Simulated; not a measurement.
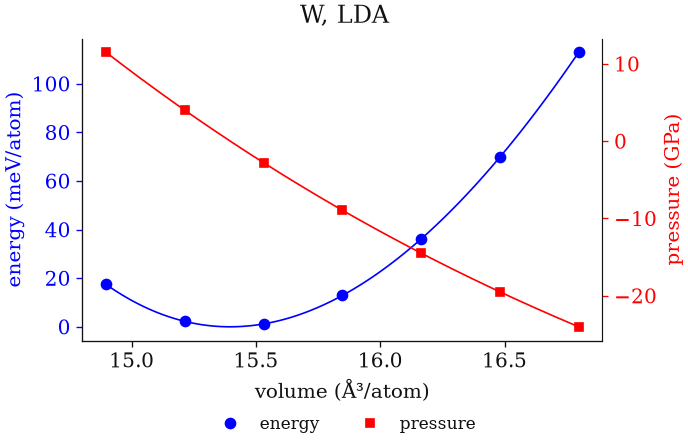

The picture above shows the energy and pressure against volume for W, space group Im-3m (No. 229).

Cell as given: a = 2.741 Å, b = 2.741 Å, c = 2.741 Å, α = 109.47°, β = 109.47°, γ = 109.47°; 1 atom.

How it was computed, with an electronic-structure code: plane-wave DFT, no spin polarisation; energies at scaled volumes of the given cell, shape and fractions fixed, counted from the fit's minimum, third-order Birch-Murnaghan fit. Level: LDA.

| setting | value |
| --- | --- |
| k mesh | 12×12×12 |
| occupations | Fermi–Dirac |
| smearing width | 0.05 eV |
| potentials | built-in PAW |
| wave cutoff | 420 eV |
| density cutoff | 1680 eV |

Give the values behind the plot as a table.

```csv
volume (Å³/atom),energy (meV/atom),pressure (GPa)
14.90,17,11.50
15.21,2,4.00
15.53,1,-2.79
15.85,13,-8.94
16.16,36,-14.49
16.48,70,-19.50
16.80,113,-24.02
```

Time and hardware: the LDA equation of state behind this took 3.6 s of wall time on 2 threads of Arm Neoverse V2. The host was shared, so the time is rough. The program was a development build.
